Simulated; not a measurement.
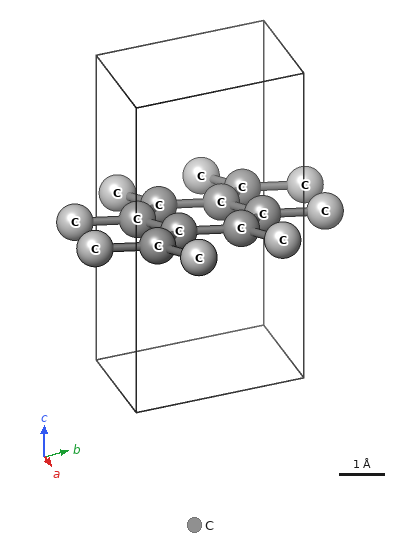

**Figure 1.** The structure (ball-and-stick view of the 2 × 2 repeat of the cell, with the vacuum cut short, seen slightly off an axis; neighbours outside the cell are drawn fainter). An atom can appear more than once, as a periodic image. Near neighbours in the periodic cell (some may lie outside the picture): C has 3 C at 1.42 Å.

# Single-point calculation of C

- system: C (P6/mmm, 2 atoms in the cell)
- method: DFT PBE+D3(BJ), scalar-relativistic, plane waves, PAW, spin-polarised

The structure derives from a Materials Project entry.

**Log**
```
Engine: dft, x86_64-unknown-linux-gnu
Pseudopotentials: kind: paw
Pseudopotential: C, paw, valence charge 4, recommended cutoff 420 eV (normal), C.paw
Functional definition: PBE
  parameter kappa = 0.804
  parameter beta = 0.06672455060314922
  exchange = pbe_x(kappa = kappa, mu = beta*pi^2/3)
  correlation = pbe_c(beta = beta)
Crystal: 2 atoms, lattice volume = 44.533 Å³
Basis set: ecut = 420 eV, 839 PW (Γ), exchange–correlation on 36×36×120 points (8 copies of the dense FFT grid, shifted against one another)
Bands: 9, of which v1, the nominal top of the filled ones, is band 4 counted from 1 (3 counted from 0)
Symmetry: 24 space group operations
Space group: P6/mmm (ITA 191), of the structure as read, at distance tolerance 3.5e-5 Å
Magnetic group: BNS 191.233 (UNI 1463), of the structure as read, at distance tolerance 3.5e-5 Å
k-points: 38 of 288
Non-local potential: C, projectors of the file, l = 0: 2, l = 1: 2, l = 2: 1
PAW form: soft (Blöchl's): semilocal exchange-correlation on the pseudo side does not see the compensation charge
PAW one-centre angular grid: C, 110 points (default); XC on 64 Gauss nodes
Initial density: superposition of atomic densities (neutral atoms: chi_scale 0, normalization atom)
Starting moments: Σ|m| = 2 μB on 2 of 2 sites
Initial wavefunctions: pseudopotential atomic-orbital guess
Functional: x = pbe(κ = 0.804, μ = 0.2195149727645171), c = pbe(β = 0.06672455060314922)
SCF iter   1: F=—  HF=-502.409182 eV  |F-HF|=—  |Δ(HF+E_count)|=         —  Δρ=7.94e-2 (↑4.58e-2 ↓7.94e-2)  dr2=2.82e0  dr2_m=1.01e0  M=0.028 μB ∫|m|=0.052 μB  β_m=0.30  ethr=3.10e-3  ⟨swp⟩=6.1  Hψ=5088  notcnv=0
preconditioner: auto → none  [insulator: Δε(μ)=1.043 eV  Ē_g=19.570 eV  σ=0.100 eV  W_gap=1.00  n_scr=4 (ndim 8)  ℏωp=15.7 eV  f_vac=0.523  D(μ)=0.00/eV (n_scr^D=0)  ε∞_Penn≈1.6]
SCF iter   2: F=—  HF=-501.994016 eV  |F-HF|=—  |Δ(HF+E_count)|=   4.15e-1  Δρ=5.18e-2 (↑3.21e-2 ↓5.18e-2)  dr2=9.15e-1  dr2_m=5.01e-1  M=0.028 μB ∫|m|=0.041 μB  β_m=0.30  ethr=3.10e-3  ⟨swp⟩=2.7  Hψ=1885  notcnv=0  defer=73
SCF iter   3: F=—  HF=-501.864039 eV  |F-HF|=—  |Δ(HF+E_count)|=   1.30e-1  Δρ=2.55e-2 (↑2.55e-2 ↓2.44e-2)  dr2=1.56e-2  dr2_m=2.43e-1  M=0.028 μB ∫|m|=0.039 μB  β_m=0.30  ethr=3.10e-3  ⟨swp⟩=3.1  Hψ=1651  notcnv=0  defer=72
SCF iter   4: F=—  HF=-501.963167 eV  |F-HF|=—  |Δ(HF+E_count)|=   9.91e-2  Δρ=1.73e-2 (↑1.71e-2 ↓1.73e-2)  dr2=1.98e-3  dr2_m=1.19e-1  M=0.028 μB ∫|m|=0.035 μB  β_m=0.30  ethr=1.95e-4  ⟨swp⟩=1.7  Hψ=1330  notcnv=0  defer=68
SCF iter   5: F=—  HF=-502.011329 eV  |F-HF|=—  |Δ(HF+E_count)|=   4.82e-2  Δρ=1.20e-2 (↑1.20e-2 ↓1.20e-2)  dr2=1.33e-5  dr2_m=5.86e-2  M=0.028 μB ∫|m|=0.032 μB  β_m=0.30  ethr=2.47e-5  ⟨swp⟩=2.8  Hψ=992  notcnv=0  defer=69
SCF iter   6: F=—  HF=-502.034489 eV  |F-HF|=—  |Δ(HF+E_count)|=   2.32e-2  Δρ=8.46e-3 (↑8.46e-3 ↓8.43e-3)  dr2=4.13e-6  dr2_m=2.91e-2  M=0.027 μB ∫|m|=0.030 μB  β_m=0.30  ethr=1.66e-7  ⟨swp⟩=3.1  Hψ=1111  notcnv=0  defer=70
Mixer restart at iter 6: flushing history
spin-set hold released at iteration 6 (site moments contracting): the magnetisation degrees of freedom join the quasi-Newton model from the next iteration; the mixer history was flushed
SCF iter   7: F=—  HF=-502.045982 eV  |F-HF|=—  |Δ(HF+E_count)|=   1.15e-2  Δρ=5.99e-3 (↑5.99e-3 ↓5.98e-3)  dr2=2.10e-6  dr2_m=1.46e-2  M=0.025 μB ∫|m|=0.027 μB  β_m=0.65  ethr=5.17e-8  ⟨swp⟩=3.3  Hψ=1119  notcnv=0  defer=70
SCF iter   8: F=—  HF=-502.058090 eV  |F-HF|=—  |Δ(HF+E_count)|=   1.21e-2  Δρ=5.00e-4 (↑4.99e-4 ↓5.00e-4)  dr2=6.92e-9  dr2_m=1.02e-4  M=0.006 μB ∫|m|=0.007 μB  β_m=0.82  ethr=2.63e-8  ⟨swp⟩=3.5  Hψ=1464  notcnv=0  defer=71
SCF iter   9: F=—  HF=-502.058226 eV  |F-HF|=—  |Δ(HF+E_count)|=   1.36e-4  Δρ=1.82e-4 (↑1.82e-4 ↓1.82e-4)  dr2=3.38e-10  dr2_m=1.35e-5  M=0.002 μB ∫|m|=0.003 μB  β_m=0.91  ethr=8.64e-11  ⟨swp⟩=4.5  Hψ=1574  notcnv=0  defer=71
SCF iter  10: F=—  HF=-502.058250 eV  |F-HF|=—  |Δ(HF+E_count)|=   2.42e-5  Δρ=6.44e-6 (↑6.44e-6 ↓6.13e-6)  dr2=2.11e-10  dr2_m=1.61e-8  M=-0.000 μB ∫|m|=0.000 μB  β_m=0.96  ethr=4.23e-12  ⟨swp⟩=5.1  Hψ=1724  notcnv=0  defer=71
iter 11 did not close the SCF: its close was put off for a magnetic moment that had not settled (scf_convergence_deferred on its scf_iter line)
SCF iter  11: F=-502.058250 eV  HF=-502.058250 eV  |F-HF|=3.52e-10  |Δ(HF+E_count)|=   2.25e-8  Δρ=1.04e-6 (↑1.04e-6 ↓8.57e-7)  dr2=9.99e-11  dr2_m=3.54e-10  M=0.000 μB ∫|m|=0.000 μB  β_m=0.95  ethr=2.63e-12  ⟨swp⟩=6.9  Hψ=4457  notcnv=0
SCF iter  12: F=-502.058250 eV  HF=-502.058250 eV  |F-HF|=9.95e-12  |Δ(HF+E_count)|=  5.78e-10  Δρ=2.08e-7 (↑1.24e-7 ↓2.08e-7)  dr2=2.53e-11  dr2_m=7.51e-12  M=0.000 μB ∫|m|=0.000 μB  ethr=1.25e-12  ⟨swp⟩=1.0  Hψ=1936  notcnv=0
WARN: the starting moments were not kept: the SCF closed with an absolute magnetisation of 2.1e-6 μB, where they sum to 2 μB in size (2 sites). That is at most 0.1 of that sum. Measured as dr2_m measures the in/out step, that magnetisation stands 1.6e-12 eV from none, at or under the dr2_threshold of 1.0e-7 eV: it is no larger than a step whose dr2_m would equal this threshold. The system may hold no moment; this SCF shows only that its start led to no more than that. To try another start: raise the starting moments (crystal.atoms[].spin, magnetization.per_species, magnetization.initial_magnetization, or on a non-collinear deck that types none of these the spinor_matrix: blocks that start its atoms; where the total moment is fixed, keep their sum and leave initial_magnetization as it is; typed ones take the place of any that the run laid by itself, positive ones on a crystal's lanthanoids without a Hubbard term where scf.initial_density.shell_occupations: [] is typed) or, if the notice of its spin-set hold's release reads "site moments contracting" or "site moments show no strong build", lengthen the hold (scf.mixing.spin_hold: { on: { confirm: 4 } }). Each may lead to a state that holds a moment. A second SCF, from the converged charge density, with the starting moments and any scf.initial_density.shell_occupations laid on it anew, would have followed, and was not run: the deck does not ask for one (magnetization.retry_lost_moments is false, the default). To let it run, set magnetization.retry_lost_moments: true and run the deck again, where that key's refused combinations let it; where memory then withholds it, that run's warning says so.
SCF 1 converged in 12 iterations: F = -502.058250 eV  dr2 = 2.53e-11
  greatest PAW one-centre occupation: 0.675 electrons in one spin orbital (limit 2), on the C atom at site 1 (counted from 0), in its partial waves of l = 0
```

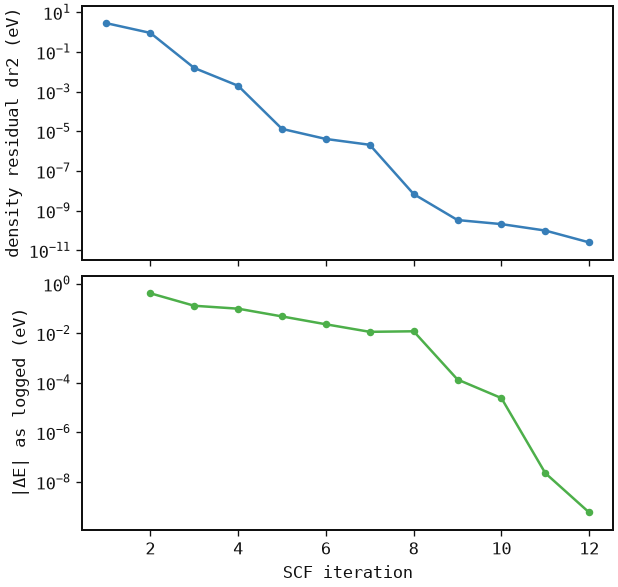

**Figure 2.** Convergence of the self-consistent field: density residual dr2 and size of the energy change against the SCF iteration. The residual falls at every step.

```
SCF converged after 12 iterations
Magnetization: 0.0000 μB (4.0000 up, 4.0000 down)
Absolute magnetization: 0.0000 μB (∫|ρ↑−ρ↓|, with the PAW one-centre terms)
Spin contamination: 0.0000 ħ² per cell (⟨S²⟩ above its minimum at these occupations)
Per-site moments (μB) at R_I (Å): [(3.5018108659214416e-7, 0.5849540830351), (3.5018108659226185e-7, 0.5849540830351)]
Free energy (F): -502.058250 eV
Harris-Foulkes:  -502.058250 eV  (|F-HF|=9.95e-12)
Internal energy: -502.056683 eV  (E = F + TS)
E sigma→0 (E₀):  -502.057466 eV
Entropy (-TS):   -0.001567 eV (-0.784 meV/atom)
Fermi energy:    0.242010 eV
--- Per-component energies (eV) ---
  E_band       = -71.623237
  E_kinetic    = 182.355529
  E_local      = -1206.914795  (includes V_loc(G=0)·N_el)
  E_nonlocal   = 54.755901
  E_hartree    = 515.428102
  E_xc         = -96.113278
  E_vxc        = -118.991394  (∫ρ·V_xc dr)
  E_paw        = -198.751393  (= ΣΔE_a)
  E_vpaw       = -13.684540  (= ΣTr[D̂ρ^β])
  E_aug_tail   = 0.000015  (compensation charges beyond the density's cutoff)
  E_ewald      = 247.364256
  E_disp       = -0.181020  (pairwise vdW)
  E_smearing   = -0.001567  (= −TS)
  E_closure    = 0.000000  (closes the sum)
  Σ components = -502.058250   (vs F -502.058250, Δ=0.00e0)
--- Forces (eV/Å), atoms counted from 1 ---
  atom   1  C     -0.00000000    -0.00000000     0.00000000
  atom   2  C      0.00000000     0.00000000     0.00000000
  max |Σ_I F_I| component: 7.40e-17 eV/Å
--- Stress (GPa, compression-positive) ---
        2.017513      -0.000000       0.000000
        0.000000       2.017513       0.000000
        0.000000       0.000000      -0.053652
  P = ⅓ Tr σ = 1.3271 GPa (13.271 kbar)
--- Band table (eV; the first three rows and the last of 76) ---
  k-point 0 ↑: bands = ["-19.3772", "-7.4600", "-2.8017", "-2.8017", "3.1915", "5.5085", "7.1999", "8.6453", "8.6453"]
  k-point 1 ↑: bands = ["-19.3772", "-7.4602", "-2.8021", "-2.8021", "3.9284", "3.9770", "8.6454", "8.6454", "9.1934"]
  k-point 2 ↑: bands = ["-19.2122", "-7.2621", "-3.4561", "-3.1447", "3.4168", "5.7287", "7.4125", "8.7234", "9.3466"]
  k-point 37 ↓: bands = ["-12.3993", "-12.3993", "-10.4153", "0.2419", "0.2419", "10.8563", "13.2822", "13.2822", "13.9421"]
--- Löwdin populations: 2 sites ---
  site symbol       q [e]    m [muB]
     0      C      3.9571     0.0000
     1      C      3.9571     0.0000
  spilling = 0.010732 (of n_electrons = 8.000000)
```

**File populations.tsv**
```
# site	symbol	l	j	q_up	q_dn
# orbitals = lowdin
# n_electrons = 8.000000
# spilling = 0.010732
0	C	0_2S	-	0.452256	0.452256
0	C	1_2P	-	1.526280	1.526279
1	C	0_2S	-	0.452256	0.452256
1	C	1_2P	-	1.526280	1.526279
```

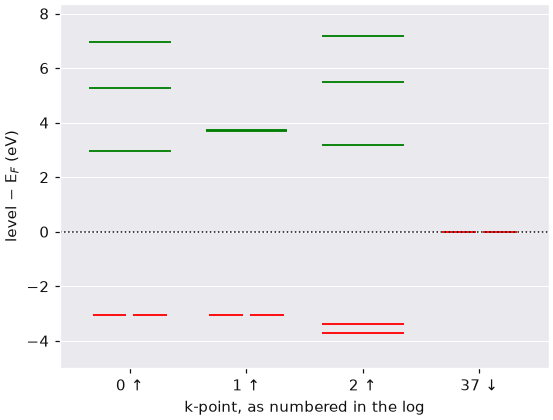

**Figure 3.** Kohn–Sham levels near the Fermi level (dotted) at the few k-points that the log prints; levels within 0.02 eV of each other stand side by side. The system is metallic on the full mesh.

The run was set up as follows.

**Input**
```yaml
crystal:
  lattice:
    - [2.4561701622, 0.0, 0.0]
    - [-1.2280850811, 2.1271057565, 0.0]
    - [0.0, 0.0, 8.52380336]
  atoms:
    - { symbol: C, position: [0.33333333, 0.66666667, 0.0], spin: 1.0 }
    - { symbol: C, position: [0.66666667, 0.33333333, 0.0], spin: 1.0 }
basis:
  ecutwfc: 420
kpoints:
  mp_grid: { grid: [12, 12, 2] }
hamiltonian:
  xc: pbe
  dispersion: d3bj
scf:
  occupations: { method: gaussian, width: 0.1 }
  lower_state_search: "off"
output:
  forces: true
  stress: true
  eigenvalues: true
  populations: true
magnetization:
  spin_polarized: true
```

Run as:
```bash
dft run input.yaml --threads 2 --pin off --max-ram 5120MiB --backend cpu --events-out ev --progress --plain --runs-dir out
```

**Key numbers**

| quantity | value |
| --- | --- |
| outcome | converged |
| space group (tolerance 0.01 Å) | P6/mmm (191) |
| electrons treated | 8 |
| free energy | −502.0582 eV |
| Fermi energy | 0.242 eV |
| gap on the k-point mesh | none (metallic) |
| net moment of the cell | 0.00 μB |
| integrated absolute moment | 0.00 μB |
| pressure | 1.33 GPa |
| largest force (length of the vector) | under 0.001 eV/Å |
| hardware | 2 threads of Intel Xeon (Sapphire Rapids), 192 GiB of memory available, shared host |
| wall time | 2 s (CPU time 3.3 s) |
| peak memory | 0.34 GiB |

**Notes**

Warnings of the run: starting moments were lost or changed.
